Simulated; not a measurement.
**Mending a single-point calculation on WN2**

System: WN2 (3 atoms in the cell).
Method of run 1: DFT, PBEsol, plane waves, PAW, no spin polarisation.

The structure derives from a Materials Project entry. Some settings of this run were made unusual or wrong on purpose. Text and figures count atoms from 1; the logs count them from 0 in places.

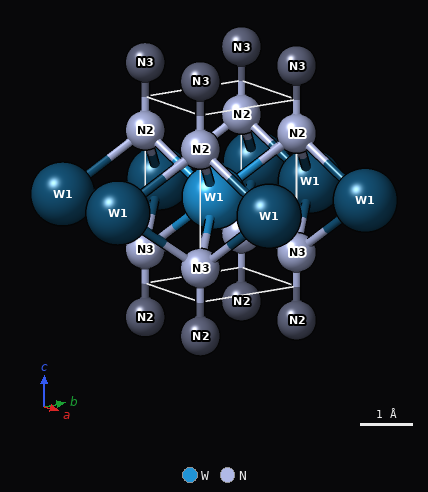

Figure 1. The input geometry (ball-and-stick view of the cell of the calculation, seen slightly off an axis; neighbours outside the cell are drawn fainter; atoms are numbered from 1 in the order of the input). Near neighbours in the crystal (not all of them lie inside the picture): W has 6 N at 2.09 Å; N has 1 N at 1.34 Å and 3 W at 2.09 Å.

### Input, run 1
```yaml
crystal:
  lattice:
    - [2.9986070611, 0.0, 0.0]
    - [-1.4993035305, 2.5968698909, 0.0]
    - [0.0, 0.0, 3.6901719769]
  atoms:
    - { symbol: W, position: [0.6666666667, 0.3333333333, 0.5] }
    - { symbol: "N", position: [1.0, 0.0, 0.81824904] }
    - { symbol: "N", position: [1.0, 0.0, 0.18175096] }
basis:
  ecutwfc: 420
kpoints:
  mp_grid: { grid: [1, 1, 1] }
hamiltonian:
  xc: pbesol
scf:
  occupations: { method: gaussian, width: 0.05 }
  max_iter: 50
output:
  forces: true
  eigenvalues: true
  stress: true
```

Command:
```bash
dft run input.yaml --threads 1 --pin off --max-ram 2560MiB --backend cpu --events-out ev --progress --plain --runs-dir out
```

Hardware: 1 thread of Intel Xeon @ 2.50GHz (Skylake/Cascade Lake), 32 GiB of memory available, shared host.

### Output, shortened to warnings, some set-up lines, iterations and results (run 1)
```
Basis set: ecut = 420 eV, 541 PW (Γ), exchange–correlation on 48×48×50 points (8 copies of the dense FFT grid, shifted against one another)
Symmetry: 12 space group operations
k-points: 1
Initial density: superposition of atomic densities (neutral atoms: chi_scale 0, normalization atom), corrected by the library's trained network
[...]
SCF iter   1: F=—  HF=-11010.205473 eV  |F-HF|=—  |Δ(HF+E_count)|=         —  Δρ=1.04e-1  dr2=3.26e0  ethr=1.77e-3  ⟨swp⟩=6.0  Hψ=86  notcnv=0
SCF iter   2: F=—  HF=-11009.259074 eV  |F-HF|=—  |Δ(HF+E_count)|=   9.46e-1  Δρ=4.01e-2  dr2=4.11e-1  ethr=1.77e-3  ⟨swp⟩=2.0  Hψ=39  notcnv=0
SCF iter   3: F=—  HF=-11009.171944 eV  |F-HF|=—  |Δ(HF+E_count)|=   8.71e-2  Δρ=8.09e-3  dr2=8.37e-3  ethr=1.71e-3  ⟨swp⟩=2.0  Hψ=22  notcnv=0
SCF iter   4: F=—  HF=-11009.172942 eV  |F-HF|=—  |Δ(HF+E_count)|=   9.99e-4  Δρ=1.76e-3  dr2=1.13e-3  ethr=3.49e-5  ⟨swp⟩=2.0  Hψ=34  notcnv=0
SCF iter   5: F=—  HF=-11009.172838 eV  |F-HF|=—  |Δ(HF+E_count)|=   1.04e-4  Δρ=4.67e-4  dr2=5.44e-5  ethr=4.69e-6  ⟨swp⟩=2.0  Hψ=23  notcnv=0
SCF iter   6: F=—  HF=-11009.172857 eV  |F-HF|=—  |Δ(HF+E_count)|=   1.83e-5  Δρ=1.15e-4  dr2=1.76e-6  ethr=2.27e-7  ⟨swp⟩=2.0  Hψ=24  notcnv=0
SCF iter   7: F=-11009.172859 eV  HF=-11009.172859 eV  |F-HF|=3.70e-8  |Δ(HF+E_count)|=   1.80e-6  Δρ=1.46e-5  dr2=2.29e-8  ethr=4.17e-10  ⟨swp⟩=7.0  Hψ=82  notcnv=0
SCF 1 converged in 7 iterations: F = -11009.172859 eV  dr2 = 2.29e-8
SCF converged after 7 iterations
Free energy (F): -11009.172859 eV
Harris-Foulkes:  -11009.172859 eV  (|F-HF|=3.70e-8)
Internal energy: -11009.172859 eV  (E = F + TS)
E sigma→0 (E₀):  -11009.172859 eV
Fermi energy:    18.432974 eV
--- Per-component energies (eV) ---
  E_band       = -65.896743
  E_kinetic    = 728.202192
  E_local      = -1091.298172  (includes V_loc(G=0)·N_el)
  E_nonlocal   = 100.915093
  E_hartree    = 378.403586
  E_xc         = -386.001325
  E_vxc        = -392.988798  (∫ρ·V_xc dr)
  E_paw        = -8683.077950  (= ΣΔE_a)
  E_vpaw       = -167.534097  (= ΣTr[D̂ρ^β])
  E_aug_tail   = 0.000141  (compensation charges beyond the density's cutoff)
  E_ewald      = -2056.594415
  E_core_change = 0.277990  (= ΣΔE_core)
  E_smearing   = -0.000000  (= −TS)
  E_closure    = 0.000000  (closes the sum)
  Σ components = -11009.172859   (vs F -11009.172859, Δ=0.00e0)
--- Forces (eV/Å), atoms counted from 1 ---
  atom   1  W      0.00000000     0.00000000     0.00000000
  atom   2  N     -0.00000000     0.00000000    -8.57776421
  atom   3  N      0.00000000     0.00000000     8.57776421
  max |Σ_I F_I| component: 4.17e-23 eV/Å
--- Stress (GPa, compression-positive) ---
       89.399607      -0.000000       0.000000
       -0.000000      89.399607       0.000000
        0.000000       0.000000     -53.516404
  P = ⅓ Tr σ = 41.7609 GPa (417.609 kbar)
```

### What went wrong, and how is the input to be mended?

The input was spoiled on purpose: one k-point for a small cell (`kpoints.mp_grid.grid`). One point cannot sample the zone of a small cell. The program still converged; that alone doesn't make its numbers results for the intended system.

A run of the same system that converges differs from this input as follows (lines with − go, lines with + come):
```diff
-  mp_grid: { grid: [1, 1, 1] }
+  mp_grid: { grid: [12, 12, 8] }
-  max_iter: 50
```

### Output, shortened to warnings, some set-up lines, iterations and results (run 2)
```
Basis set: ecut = 420 eV, 541 PW (Γ), exchange–correlation on 48×48×50 points (8 copies of the dense FFT grid, shifted against one another)
Symmetry: 12 space group operations
k-points: 95 of 1152 (time reversal used)
Initial density: superposition of atomic densities (neutral atoms: chi_scale 0, normalization atom), corrected by the library's trained network
[...]
SCF iter   1: F=—  HF=-11014.646029 eV  |F-HF|=—  |Δ(HF+E_count)|=         —  Δρ=1.81e-2  dr2=7.23e-2  ethr=1.77e-3  ⟨swp⟩=6.0  Hψ=8067  notcnv=0
SCF iter   2: F=—  HF=-11014.634973 eV  |F-HF|=—  |Δ(HF+E_count)|=   1.11e-2  Δρ=7.12e-3  dr2=1.11e-2  ethr=3.01e-4  ⟨swp⟩=2.0  Hψ=2587  notcnv=0
SCF iter   3: F=—  HF=-11014.633387 eV  |F-HF|=—  |Δ(HF+E_count)|=   1.59e-3  Δρ=8.63e-4  dr2=1.19e-4  ethr=4.63e-5  ⟨swp⟩=2.3  Hψ=2056  notcnv=0
SCF iter   4: F=—  HF=-11014.633379 eV  |F-HF|=—  |Δ(HF+E_count)|=   7.70e-6  Δρ=1.72e-4  dr2=7.26e-6  ethr=4.94e-7  ⟨swp⟩=2.0  Hψ=2194  notcnv=0
SCF iter   5: F=—  HF=-11014.633383 eV  |F-HF|=—  |Δ(HF+E_count)|=   4.05e-6  Δρ=5.13e-5  dr2=1.93e-7  ethr=3.02e-8  ⟨swp⟩=2.0  Hψ=2186  notcnv=0
SCF iter   6: F=-11014.633383 eV  HF=-11014.633383 eV  |F-HF|=7.42e-10  |Δ(HF+E_count)|=   6.13e-8  Δρ=4.85e-6  dr2=2.70e-9  ethr=4.17e-10  ⟨swp⟩=6.0  Hψ=7121  notcnv=0
SCF 1 converged in 6 iterations: F = -11014.633383 eV  dr2 = 2.70e-9
SCF converged after 6 iterations
Free energy (F): -11014.633383 eV
Harris-Foulkes:  -11014.633383 eV  (|F-HF|=7.42e-10)
Internal energy: -11014.633383 eV  (E = F + TS)
E sigma→0 (E₀):  -11014.633383 eV
Fermi energy:    17.912177 eV
--- Per-component energies (eV) ---
  E_band       = -89.691785
  E_kinetic    = 716.894474
  E_local      = -1062.837465  (includes V_loc(G=0)·N_el)
  E_nonlocal   = 93.812970
  E_hartree    = 359.700906
  E_xc         = -384.621342
  E_vxc        = -391.121550  (∫ρ·V_xc dr)
  E_paw        = -8681.266637  (= ΣΔE_a)
  E_vpaw       = -165.843578  (= ΣTr[D̂ρ^β])
  E_aug_tail   = 0.000134  (compensation charges beyond the density's cutoff)
  E_ewald      = -2056.594415
  E_core_change = 0.277990  (= ΣΔE_core)
  E_smearing   = -0.000000  (= −TS)
  E_closure    = -0.000000  (closes the sum)
  Σ components = -11014.633383   (vs F -11014.633383, Δ=0.00e0)
--- Forces (eV/Å), atoms counted from 1 ---
  atom   1  W     -0.00000000     0.00000000     0.00000000
  atom   2  N     -0.00000000     0.00000000    -1.79685314
  atom   3  N     -0.00000000     0.00000000     1.79685314
  max |Σ_I F_I| component: 9.25e-16 eV/Å
--- Stress (GPa, compression-positive) ---
      -17.707483      -0.000000       0.000000
       -0.000000     -17.707483      -0.000000
        0.000000      -0.000000      42.809403
  P = ⅓ Tr σ = 2.4648 GPa (24.648 kbar)
```

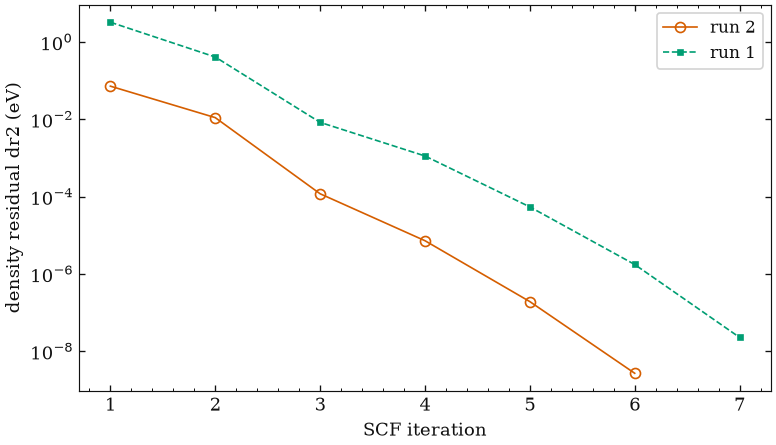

Figure 2. Convergence of the two runs: density residual dr2 against the SCF iteration. Run 2 takes 6 iterations in all, and run 1 takes 7.

### The two runs side by side

```csv
quantity,run 1,run 2
outcome,converged,converged
free energy per atom (eV),−3669.7243,−3671.5445
gap on the mesh (eV),1.99,0.53
pressure (GPa),41.76,2.46
largest force (eV/Å),8.578,1.797
SCF iterations,7,6
irreducible k-points,1,95
plane waves at Γ,541,541
wall time (shared host),0.65 s,3.8 s
```

The free energy of run 2 is 1820.2 meV per atom lower, which comes mainly from the change of mesh; a solver setting shouldn't move a converged energy. The gap on the mesh goes from 1.99 to 0.53 eV. The pressure goes from 41.76 to 2.46 GPa. The largest force goes from 8.578 to 1.797 eV/Å. The SCF takes 6 iterations against 7. The irreducible k-points go from 1 to 95.

Notes on run 2: Spin–orbit coupling is left out, which matters for W.
